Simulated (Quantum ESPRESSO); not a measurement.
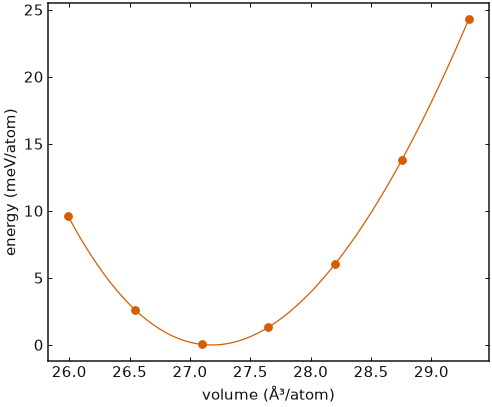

The picture above shows the energy against volume for Sn, space group I4_1/amd (No. 141).

Starting cell:
```
CELL_PARAMETERS angstrom
-2.94014 2.94014 1.59930
2.94014 -2.94014 1.59930
2.94014 2.94014 -1.59930
ATOMIC_POSITIONS crystal
Sn 0.00000 0.00000 0.00000
Sn 0.75000 0.25000 0.50000
```

Method: plane-wave DFT, spinors without magnetism; energies at scaled volumes of the given cell, shape and fractions fixed, counted from the fit's minimum, third-order Birch-Murnaghan fit (Quantum ESPRESSO 7.5). Level: PBEsol, spin-orbit coupling, no spin polarisation.

| setting | value |
| --- | --- |
| k mesh | 5×5×5 |
| occupations | Fermi–Dirac |
| smearing width | 0.05 eV |
| potentials | PseudoDojo 0.4 FR PBEsol standard |
| wave cutoff | 979.6 eV |
| density cutoff | 3918 eV |

From this curve and the settings, what does the calculation give for the pressure at the same points?

The pressure falls from 2.69 GPa at volume 25.99 Å³/atom to −3.42 GPa at 29.31 Å³/atom, and changes sign near 27.18 Å³/atom.

```json
{"volume (Å³/atom)": "25.99", "pressure (GPa)": "2.69"}
{"volume (Å³/atom)": "26.54", "pressure (GPa)": "1.34"}
{"volume (Å³/atom)": "27.10", "pressure (GPa)": "0.15"}
{"volume (Å³/atom)": "27.65", "pressure (GPa)": "-0.91"}
{"volume (Å³/atom)": "28.20", "pressure (GPa)": "-1.85"}
{"volume (Å³/atom)": "28.76", "pressure (GPa)": "-2.68"}
{"volume (Å³/atom)": "29.31", "pressure (GPa)": "-3.42"}
```

Limits of the calculation: coarse k mesh; the atomic fractions, and in a volume scan the shape, are frozen while scaling, which makes layered, chain and framework solids too stiff.

The PBEsol equation of state with spin-orbit coupling behind this (2 atoms in its input) took 13 min of wall time on one thread of Arm Neoverse V1. Command: `OMP_NUM_THREADS=1 pw.x -in pw.in > pw.out`. The host was shared with other jobs.
